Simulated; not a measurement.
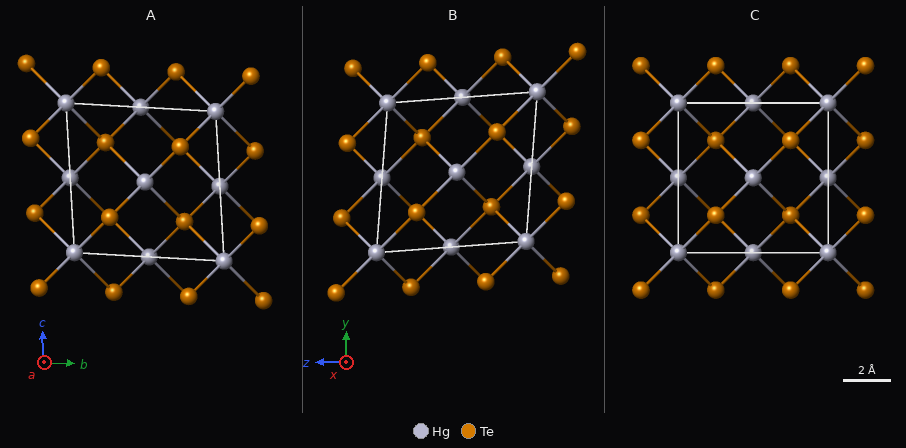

Energy scan for solid HgTe (F-43m), in which the cell is strained in shear in the yz plane, with the atoms kept at their fractional coordinates. x, y and z are the Cartesian axes of the input. The picture is a ball-and-stick view of the conventional cell (4 times the calculation's cell), seen along the a axis. Lengths and directions refer to the drawn axes.

Theory: DFT PBE, scalar-relativistic, plane waves, PAW. (plane-wave cutoff 420 eV; k-point mesh 14 × 14 × 14; occupations gaussian; smearing width 0.15 eV; no spin polarisation). Energies (free energies at the smearing named) are counted from the cell as listed in its source, which wasn't relaxed.

Q: Rank the frames from lowest to highest energy.

A: Lowest first: C (the strain 0.00, 0.0 meV/atom), A (the strain 0.1125, 62.0 meV/atom), B (the strain −0.15, 112.1 meV/atom). Over the whole scan: of the computed points the lowest is at the strain 0.00, 0.0 meV/atom. At the ends of the scan the energy is 112.1 meV/atom (−0.15) and 62.0 meV/atom (0.1125). The unrelaxed reference is under a pressure of 4.1 GPa. The distortion takes the space group from F-43m to Imm2. At the strain −0.15 the cell of the drawing goes b 6.447 → 6.465 Å, c 6.447 → 6.465 Å, α 90.0° → 81.4°.

Time and hardware: 5 of the runs behind this (PBE single point; inputs of 2 atoms) took 5.5 to 60 s of wall time each (median 59 s), on one thread of Arm Neoverse V1 or Intel Xeon 6975P-C (Granite Rapids). Launch command: `dft run input.yaml --threads 1 --pin off --max-ram 2560MiB --backend cpu --events-out ev --progress --plain --runs-dir out`. The hosts were shared, so the times are rough. The program was a development build.
